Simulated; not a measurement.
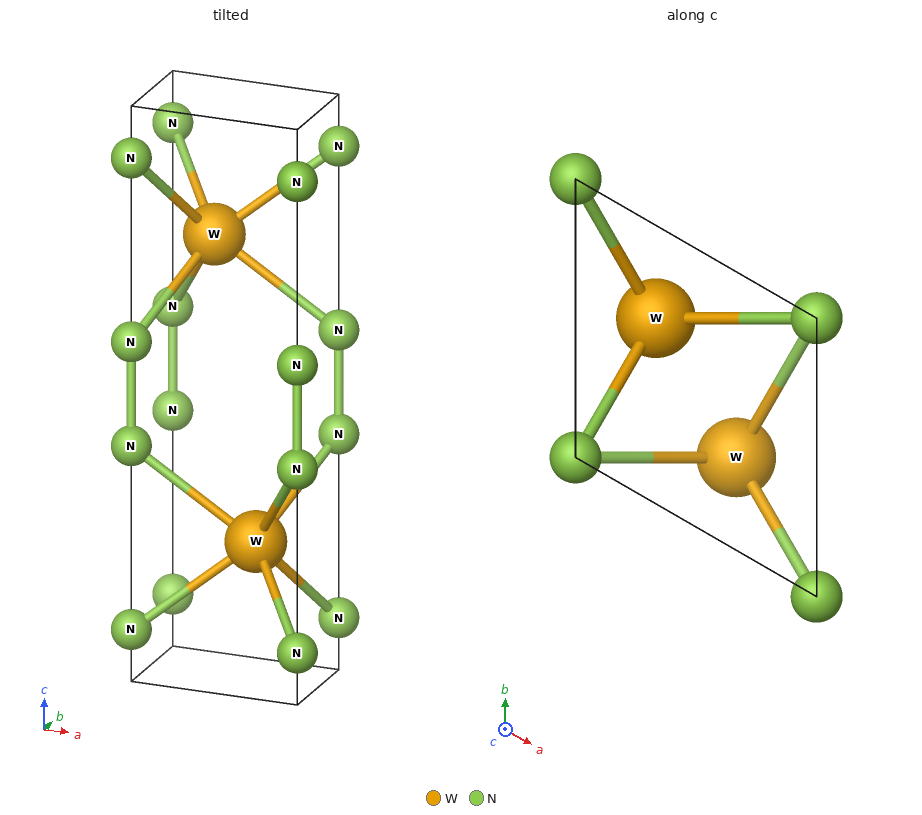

We look at a ball-and-stick model of the crystal slightly off an axis and along the c axis. Atoms at the boundary of the conventional unit cell (the box) are drawn once for each face, edge or corner they touch.

A stick is drawn for N–N up to 1.65 Å, N–W up to 2.65 Å, W–W up to 2.98 Å (cut-off distances).

Read off the composition.

Answer. WN2. The cell holds 2 W, 4 N, counting shared atoms by their share.

Which of the Bravais lattices applies?

Answer. Primitive hexagonal.

Determine the space group.

Answer. P6_3/mmc (No. 194), with W on 2d and N on 4e.

The initial geometry was a structure listed in the Materials Project. What is shown is the relaxed result from DFT PBE, scalar-relativistic, plane waves, PAW.

Cost: a run of the PBE cell relaxation behind this (6 atoms in its input) needed 14 s on 4 threads of Arm Neoverse V1, with a peak memory of 0.42 GiB. The host was shared, so the time is rough. The program was a development build.
